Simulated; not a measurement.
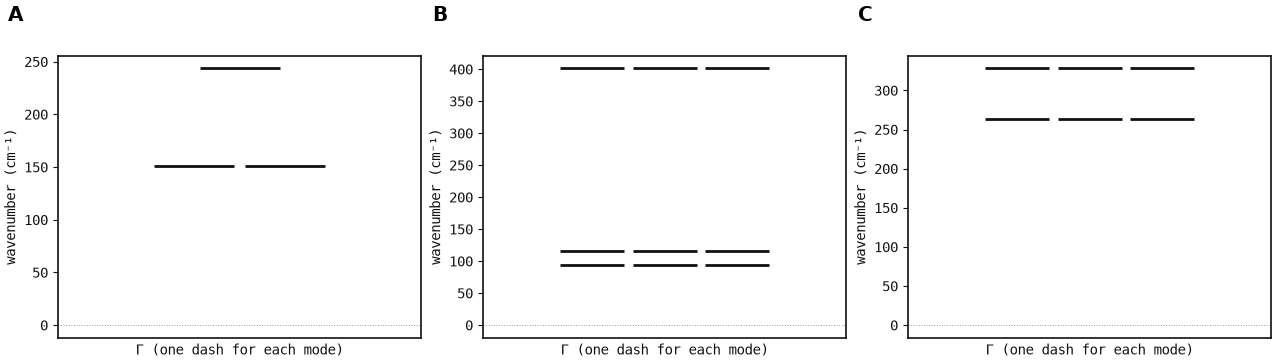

Each panel shows the zone-centre optical phonon frequencies (the three acoustic modes are left out) for one of these solids: CaF₂, Fm-3m (No. 225), 12.8 Å³/atom; Rh, P6_3/mmc (No. 194), 13.6 Å³/atom; WS₃, Pm-3m (No. 221), 24.5 Å³/atom.

Method: harmonic phonon frequencies at the zone centre with atoms at rest in the given cell, without the long-range term of polar modes, the three translations left out, imaginary frequencies are negative; plane waves with PAW datasets, Γ-centred k mesh. Level: LDA, no spin polarisation.

Q: Which panel belongs to which solid?

A: A is Rh (modes from 150.9 to 243.6 cm⁻¹); B is WS₃ (modes from 94.6 to 401.2 cm⁻¹); C is CaF₂ (modes from 263.4 to 328.1 cm⁻¹).

For Rh, limits of the calculation: metal sensitive to the k mesh.

For WS₃, limits of the calculation: metal sensitive to the k mesh.

Time and hardware: 3 timed runs behind this (LDA phonon) took 32 to 80 s of wall time each, on 1 to 2 threads of various Intel Xeon processors. The hosts were shared, and the program was a development build.
